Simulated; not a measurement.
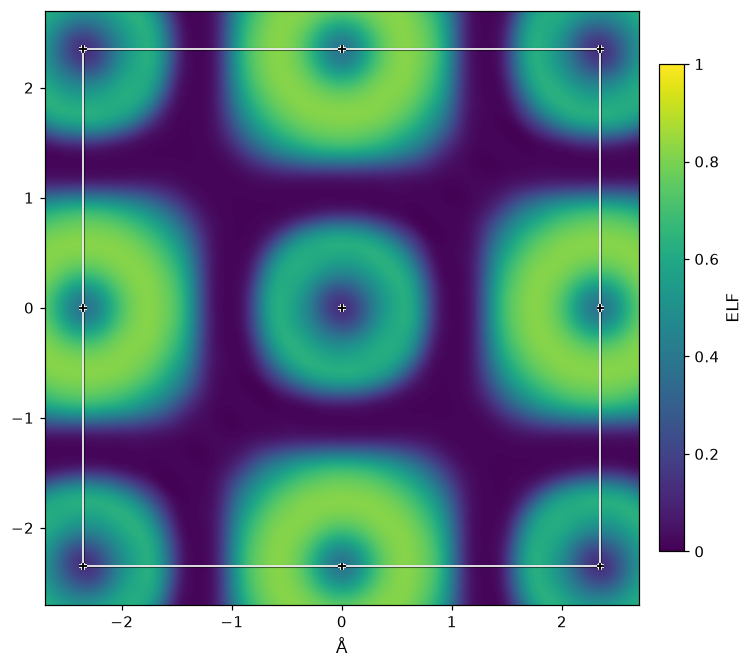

The electron localisation function on a plane through atoms (crosses mark nuclei in the plane).

Method: DFT PBE, scalar-relativistic, plane waves, PAW.

Candidates:
A. RbLuS₂, a = 4.05 Å, b = 4.05 Å, c = 23.31 Å, α = 90.00°, β = 90.00°, γ = 120.00°. Space group R-3m; started from the NaFeO2 prototype; changed on purpose from its base cell (volume × 1.040).
B. NaF, a = 4.70 Å, b = 4.70 Å, c = 4.70 Å, α = 90.00°, β = 90.00°, γ = 90.00°. Space group Fm-3m; started from the NaF prototype.
C. LaH₃, a = 5.64 Å, b = 5.64 Å, c = 5.64 Å, α = 90.00°, β = 90.00°, γ = 90.00°. Space group Fm-3m; started from the BiF3 prototype, which need not be the ambient phase; changed on purpose from its base cell (volume × 1.040); computed pressure about −3 GPa in this cell.

> Which candidate gave the map?

Candidate B: NaF on the (010) plane of the conventional cell, which holds Na and F. Na–F (2.35 Å): the ELF is about 0.05 at the midpoint (a largely ionic contact).

Wall times: PBE single point (2 runs, 2 to 4 atoms), 0.94 to 7 s each; PBE fixed-volume relaxation (4 atoms), 38 s. They ran on 2 threads of various Arm Neoverse and Intel Xeon processors. The times give a sense of scale, and aren't a controlled comparison. The hosts were shared, so the times are rough. The program was a development build.
